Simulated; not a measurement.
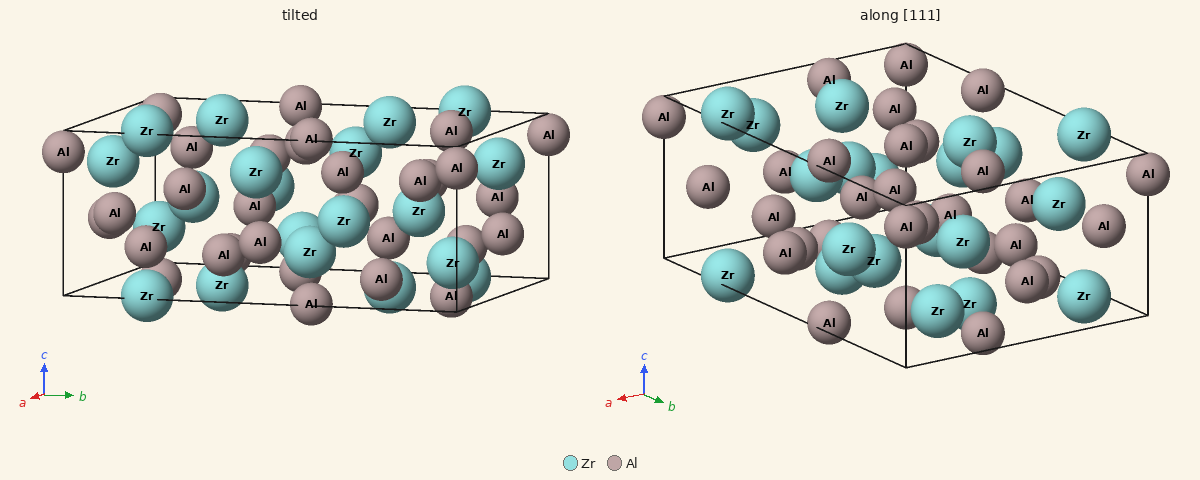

Spheres-only drawing of the structure, looking slightly off an axis and along [111]. Thin lines show the conventional unit cell, with boundary atoms drawn in all their periodic places.

Describe the crystal.

- Its composition is Zr$_{2}$Al$_{3}$.
- Its lattice is face-centred orthorhombic, its space group Fdd2 (No. 43).
- It has 40 atoms to the cell (16 Zr, 24 Al).

Origin of the cell: a structure listed in the Materials Project. Earlier steps of the study, as a rule a relaxation of our own, may have changed the cell and positions, so they can lie some per cent off the listed ones. It was run through an electronic-structure code as a DFT input.

The PBEsol single point behind this (20 atoms in its input) took 2 min on 2 threads of Intel Xeon at 2.8 GHz (Skylake/Cascade Lake), with a peak memory of 1.8 GiB. The host was shared, and the program was a development build.
